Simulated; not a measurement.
# NaCrO2 (R-3m): a series of runs, part 2 of 2

### Step 3. Relaxation of cell and atoms, BLYP+D3(BJ), collinear spin, ferromagnetic start

File input.yaml:

```yaml
crystal:
  lattice:
    - [1.4954021916, 0.8633708579, 5.2541103959]
    - [-1.4954021916, 0.8633708579, 5.2541103959]
    - [0.0, -1.7267417157, 5.2541103959]
  atoms:
    - { symbol: Cr, position: [0.0, 0.0, 0.0], spin: 3.0 }
    - { symbol: Na, position: [0.5, 0.5, 0.5] }
    - { symbol: O, position: [0.73280372, 0.73280372, 0.73280372] }
    - { symbol: O, position: [0.26719628, 0.26719628, 0.26719628] }
hamiltonian:
  xc: blyp
  pseudopotentials: { kind: paw }
  dispersion: d3bj
magnetization:
  spin_polarized: true
kpoints:
  mp_grid: { grid: [10, 10, 10] }
scf:
  occupations: { method: fermi_dirac, width: 0.05 }
output:
  forces: true
  stress: true
  write_density: true
  write_potential: true
  elf: true
  volumetric_format: npy
relax:
  f_tol: 0.01
  max_steps: 40
  cell: { stress_tol: 0.05 }
```

Potentials or basis: built-in PAW.

Command:

```bash
$ dft run input.yaml --threads 2 --pin off --max-ram 5632MiB --backend cpu --events-out ev --progress --plain --runs-dir out
```

Output:

```text
Warning: RAYON_NUM_THREADS=2 ignored (pool sized by the plan → 2); use --threads N
basis.fft_grid_basis auto: the FFT boxes are laid along the combinations [[1, -1, 0], [0, 1, 0], [0, -1, 1]] of the cell's own vectors, 2.991, 5.531 and 2.991 Å long. The dense box has 20×40×20 points. Along the cell's own vectors, as sized, it would have 40×40×40, 4.00 times as many. Of the 12 symmetry operations that the crystal satisfies within crystal.symmetry.tolerance (time reversal apart; of a slab, those that keep its plane) the dense box along the cell's own vectors carries 12, and the one as laid loses 8 of those. basis.fft_grid_basis: typed keeps the cell's own vectors: state it where this run's energies or levels are differenced outside the engine with another run's, or held beside a run that keeps those vectors. Those combinations have planes normal to reciprocal vector 3, as the cell's own vectors have. Each planar average written beside output.write_density, output.write_potential has a row for each plane of the box: 20. The volumetric files lie along those combinations, not along the cell's own vectors: a cube or XSF file states them, and fields.json those of NumPy files.
Engine: dft, x86_64-unknown-linux-gnu
Pseudopotentials: kind: paw
Pseudopotential: Cr, paw, valence charge 14, recommended cutoff 420 eV (normal), Cr.paw
Pseudopotential: Na, paw, valence charge 9, recommended cutoff 420 eV (normal), Na.paw
Pseudopotential: O, paw, valence charge 6, recommended cutoff 420 eV (normal), O.paw
Functional definition: BLYP
  parameter beta = 0.0042
  parameter a = 0.04918
  parameter b = 0.132
  parameter c = 0.2533
  parameter d = 0.349
  exchange = b88_x(beta = beta)
  correlation = lyp_c(a = a, b = b, c = c, d = d)
Crystal: 4 atoms, lattice volume = 40.701 Å³
Basis set: ecut = 420 eV, 791 PW (Γ), FFT grids on a1−a2, a2, −a2+a3, exchange–correlation on 40×80×40 points (8 copies of the dense FFT grid, shifted against one another)
Bands: 23, of which v1, the nominal top of the filled ones, is band 18 counted from 1 (17 counted from 0)
Symmetry: 12 space group operations
Space group: R-3m (ITA 166), of the structure as read, at distance tolerance 3.4e-5 Å
Magnetic group: BNS 166.97 (UNI 1327), of the structure as read, at distance tolerance 3.4e-5 Å
k-points: 116 of 1000
Non-local potential: Cr, projectors of the file, l = 0: 3, l = 1: 2, l = 2: 3, l = 3: 1
Non-local potential: Na, projectors of the file, l = 0: 3, l = 1: 2, l = 2: 1
Non-local potential: O, projectors of the file, l = 0: 2, l = 1: 2, l = 2: 1
PAW form: soft (Blöchl's): semilocal exchange-correlation on the pseudo side does not see the compensation charge
PAW frozen core: Cr, regenerated for the run's functional, and the local potential with it (the file was generated under x = pbe(κ = 0.804, μ = 0.2195149727645171), c = pbe(β = 0.06672455060314922))
PAW frozen core: Na, regenerated for the run's functional, and the local potential with it (the file was generated under x = pbe(κ = 0.804, μ = 0.2195149727645171), c = pbe(β = 0.06672455060314922))
PAW frozen core: O, regenerated for the run's functional, and the local potential with it (the file was generated under x = pbe(κ = 0.804, μ = 0.2195149727645171), c = pbe(β = 0.06672455060314922))
PAW one-centre angular grid: Cr, 590 points (default); XC on 64 Gauss nodes
PAW one-centre angular grid: Na, 110 points (default); XC on 96 Gauss nodes
PAW one-centre angular grid: O, 110 points (default); XC on 64 Gauss nodes
Initial density: superposition of atomic densities (chi_scale 0.1, normalization cell, long waves kept (reshape's long-wave potential 0.10 eV rms))
Starting moments: Σ|m| = 3 μB on 1 of 4 sites
Initial wavefunctions: pseudopotential atomic-orbital guess
Functional: x = b88, c = lyp
SCF iter   1: F=—  HF=-6018.511234 eV  |F-HF|=—  |Δ(HF+E_count)|=         —  Δρ=5.27e-2 (↑5.27e-2 ↓4.37e-2)  dr2=1.89e0  dr2_m=3.65e-1  M=3.000 μB ∫|m|=3.009 μB  β_m=0.30  ethr=3.10e-3  ⟨swp⟩=5.1  Hψ=19841  notcnv=0
Mixer restart at iter 1: flushing history
[... 82 lines left out ...]
SCF iter   3: F=—  HF=-6017.942838 eV  |F-HF|=—  |Δ(HF+E_count)|=  7.46e-11  Δρ=6.28e-7 (↑6.28e-7 ↓5.47e-7)  dr2=6.87e-11  dr2_m=1.83e-11  M=3.000 μB ∫|m|=3.023 μB  β_m=0.58  ethr=1.97e-12  ⟨swp⟩=2.0  Hψ=7300  notcnv=0
SCF iter   4: F=—  HF=-6017.942838 eV  |F-HF|=—  |Δ(HF+E_count)|=  2.97e-10  Δρ=1.15e-7 (↑8.59e-8 ↓1.15e-7)  dr2=1.11e-11  dr2_m=4.44e-13  M=3.000 μB ∫|m|=3.023 μB  β_m=0.52  ethr=1.00e-12  ⟨swp⟩=2.2  Hψ=7261  notcnv=0
SCF iter   5: F=-6017.942838 eV  HF=-6017.942838 eV  |F-HF|=2.73e-12  |Δ(HF+E_count)|=  1.00e-11  Δρ=8.27e-8 (↑4.47e-8 ↓8.27e-8)  dr2=5.63e-12  dr2_m=3.90e-13  M=3.000 μB ∫|m|=3.023 μB  ethr=1.00e-12  ⟨swp⟩=3.6  Hψ=20057  notcnv=0
SCF 7 converged in 5 iterations: F = -6017.942838 eV  dr2 = 5.63e-12
relax step   7: F+E_penalty+E_count = -6017.94283765 eV  Δ(F+E_penalty+E_count) = +2.756e-5 eV  max|allowed force component| = 2.247e-5 eV/Å  Δτ_max = 0.0000 Å  P = +0.000 GPa  Ω = 40.524 Å³  stress off target by 5.50e-3 GPa  SCF on the basis re-selected at this cell (its energy is not comparable with the rows above)  (5 SCF iters)
basis re-selected at this cell: Δ(F+E_penalty+E_count) = +2.756e-5 eV, ΔP = -0.001 GPa vs the last step (what re-selecting the basis moved, of the pressure what is left beyond the Pulay correction that the steps carried, after the strain that the cell walked since its last selection, with what the two solves' SCF thresholds leave and, on support functions, any second-order correction that the steps lacked; it is no measure of the basis error at this ecutwfc). This SCF's stress stands 5.50e-3 GPa from its target on what of the cell is left free (relax.cell.stress_tol is 5.00e-2 GPa) and its largest allowed force component is 2.25e-5 eV/Å (relax.f_tol is 1.00e-2 eV/Å): within both
SCF converged after 5 iterations
Magnetization: 3.0000 μB (19.0000 up, 16.0000 down)
Absolute magnetization: 3.0235 μB (∫|ρ↑−ρ↓|, with the PAW one-centre terms)
Spin contamination: 0.0143 ħ² per cell (⟨S²⟩ above its minimum at these occupations)
Per-site moments (μB) at R_I (Å): [(2.4280937749000473, 0.8340045713972959), (8.757518596957123e-5, 0.9607749159007817), (0.042443413208555054, 0.8340045713972962), (0.04244341320855506, 0.8340045713972959)]
Free energy (F): -6017.942838 eV
Harris-Foulkes:  -6017.942838 eV  (|F-HF|=2.73e-12)
Internal energy: -6017.942837 eV  (E = F + TS)
E sigma→0 (E₀):  -6017.942838 eV
Entropy (-TS):   -0.000000 eV (-0.000 meV/atom)
Fermi energy:    11.612327 eV
--- Per-component energies (eV) ---
  E_band       = -387.247444
  E_kinetic    = 815.367954
  E_local      = -3290.817202  (includes V_loc(G=0)·N_el)
  E_nonlocal   = 292.373114
  E_hartree    = 1279.526143
  E_xc         = -323.608874
  E_vxc        = -412.144195  (∫ρ·V_xc dr)
  E_paw        = -1793.640437  (= ΣΔE_a)
  E_vpaw       = -351.084717  (= ΣTr[D̂ρ^β])
  E_aug_tail   = 0.005227  (compensation charges beyond the density's cutoff)
  E_ewald      = -2995.058373
  E_disp       = -2.113192  (pairwise vdW)
  E_core_change = 0.022802  (= ΣΔE_core)
  E_smearing   = -0.000000  (= −TS)
  E_closure    = -0.000000  (closes the sum)
  Σ components = -6017.942838   (vs F -6017.942838, Δ=0.00e0)
--- Forces (eV/Å), atoms counted from 1 ---
  atom   1  Cr     0.00000000    -0.00000000     0.00000000
  atom   2  Na     0.00000000     0.00000000    -0.00000000
  atom   3  O      0.00000000     0.00000000     0.00002247
  atom   4  O     -0.00000000    -0.00000000    -0.00002247
  max |Σ_I F_I| component: 3.47e-18 eV/Å
--- Stress (GPa, compression-positive) ---
        0.002886       0.000000       0.000000
        0.000000       0.002886      -0.000000
        0.000000      -0.000000      -0.005504
  P = ⅓ Tr σ = 0.0001 GPa (0.001 kbar)
--- Band table (eV; the first three rows and the last of 232) ---
  k-point 0 ↑: bands = ["-61.7944", "-40.4254", "-33.2182", "-33.1433", "-33.1433", "-12.5863", "-12.4263", "-12.4263", "-8.4676", "-6.9771", "4.3407", "5.8569", "5.8569", "8.3205", "8.5687", "8.5687", "9.7890", "9.7890", "10.7271", "13.6572", "13.6572", "14.5406", "18.4292"]
  k-point 1 ↑: bands = ["-61.7928", "-40.4230", "-33.2154", "-33.1590", "-33.1468", "-12.5763", "-12.4544", "-12.4313", "-8.3621", "-6.9995", "4.4986", "5.7189", "5.9252", "7.9389", "8.2862", "8.4039", "9.9448", "10.0306", "10.7592", "13.4277", "13.6256", "14.9964", "18.8593"]
  k-point 2 ↑: bands = ["-61.7883", "-40.4168", "-33.2082", "-33.1993", "-33.1559", "-12.5508", "-12.5248", "-12.4443", "-8.0834", "-7.0530", "4.8996", "5.4872", "6.0929", "6.7963", "7.8277", "8.4265", "10.0410", "10.3666", "10.8264", "13.0430", "13.5777", "16.0977", "19.6722"]
  k-point 115 ↓: bands = ["-58.8601", "-40.4264", "-30.3286", "-30.3157", "-30.3157", "-12.6103", "-12.4275", "-12.4275", "-8.1239", "-7.1495", "5.6275", "6.3727", "6.3727", "7.1212", "8.5441", "8.5441", "12.7449", "12.7449", "13.4589", "14.9427", "14.9427", "16.5593", "17.7598"]
--- Relaxed structure (5 steps of the walk, 5 accepted, 2 SCFs on fresh bases) ---
  F+E_penalty+E_count = -6017.94283765 eV   max|allowed force component| = 2.247e-5 eV/Å   (the final SCF, on the basis selected at the relaxed cell)
  cell:  # Å, volume = 40.5241 Å³
    - [1.497940099391457, 0.8648361196301304, 5.213557270977481]
    - [-1.497940099391457, 0.8648361196301304, 5.213557270977481]
    - [2.783291998829294e-34, -1.7296722392106465, 5.213557270985711]
  atoms:
    - { symbol: Cr, position: [1.381061372521538e-20, 1.3810613725215375e-20, 1.381061372561796e-20] }
    - { symbol: Na, position: [0.5, 0.5, 0.5] }
    - { symbol: O, position: [0.7336019838393912, 0.7336019838393912, 0.7336019838393913] }
    - { symbol: O, position: [0.26639801616060876, 0.26639801616060876, 0.2663980161606088] }
```

Wall time 41 s (2 threads of Intel Xeon Platinum 8488C (Sapphire Rapids), shared host); peak memory 0.54 GiB.

What came out:

```yaml
Free_energy: -6017.9428 eV
Relaxed_volume: 10.13 Å³/atom
Relaxed_cell: a = 5.493 Å, b = 5.493 Å, c = 5.493 Å, α = 31.65°, β = 31.65°, γ = 31.65°
Space_group_after_relaxing_to_0.05_Å: R-3m (No. 166)
Energy_gained_by_relaxing: 0.8 meV/atom
Ionic_steps: 7
Pressure_after_relaxing: 0.0 GPa
Band_gap_on_the_k_mesh: 1.25 eV, indirect (least direct gap 1.47 eV)
Net_moment: 3.00 μB per cell
Absolute_moment: 3.02 μB per cell
Site_moments: Cr +2.43; Na +0.00; O +0.04 μB
```

The path:
| step | energy change (eV) | largest force (eV/Å) | volume (Å³) |
| --- | --- | --- | --- |
| 1 | 0.0000 | 0.1848 | 40.70 |
| 2 | -0.0031 | 0.0842 | 40.62 |
| 3 | -0.0041 | 0.0046 | 40.53 |
| 4 | -0.0033 | 0.0044 | 40.53 |
| 5 | -0.0034 | 0.0025 | 40.51 |
| 6 | -0.0034 | 0.0000 | 40.52 |
| 7 | -0.0033 | 0.0000 | 40.52 |

Final structure:
```xyz
4
Lattice="1.4979 0.8648 5.2136 -1.4979 0.8648 5.2136 0.0000 -1.7297 5.2136" Properties=species:S:1:pos:R:3 pbc="T T T"
Cr    0.0000    0.0000    0.0000
Na    0.0000    0.0000    7.8203
O     0.0000    0.0000   11.4740
O     0.0000    0.0000    4.1666
```

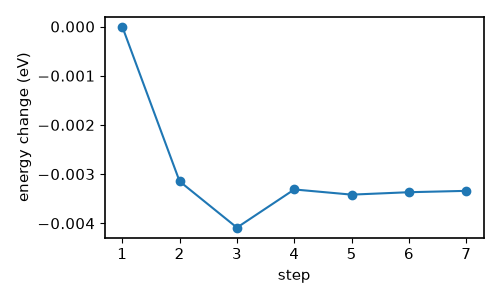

Energy along the run.

Axes a, b and c in the maps are those of the conventional cell.

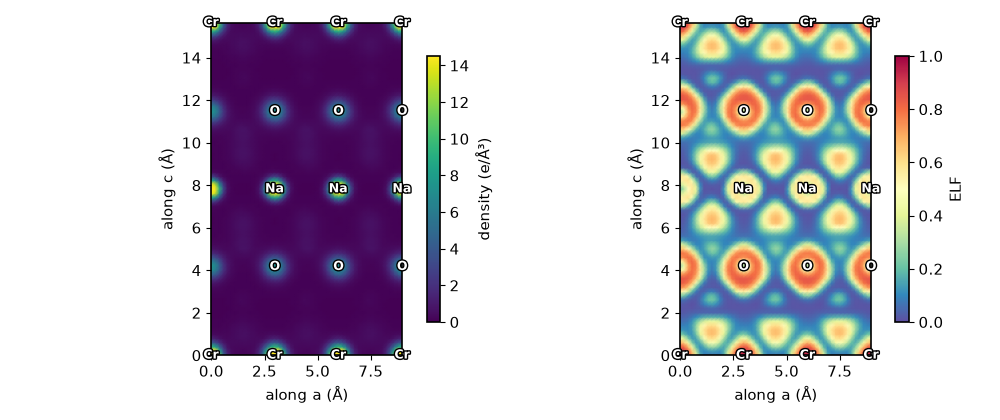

Density (left) and ELF (right) in the ac plane at y = 0.000 (fractional), which holds Cr and Na and O. Only atoms in the plane are labelled; the density scale stops at 14.52 e/Å³. Both are smooth PAW fields of the valence electrons: close to the nuclei they are not physical.

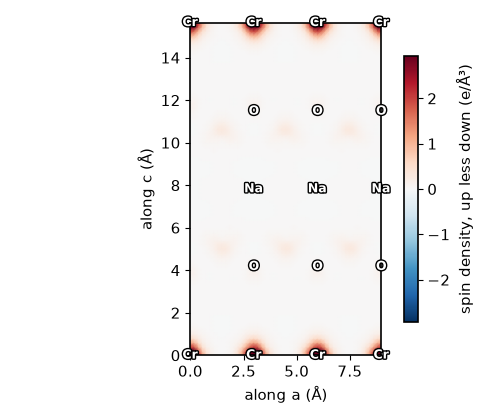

Spin density in the ac plane at y = 0.000 (fractional), which holds Cr and Na and O.

Maxima of ELF: 0.84 in the shell around O, 0.6 Å from O.

Caveat: the plane-wave basis is chosen anew once the cell has moved, so the energies of steps on either side of that aren't comparable; the pressure holds a Pulay correction of +0.8 GPa for the finite cutoff; a cell with one magnetic atom can't hold antiferromagnetic order, which such compounds often take; the PAW data sets come from PBE, with cores solved anew for the run's functional, which leaves a small shift of forces and pressure.
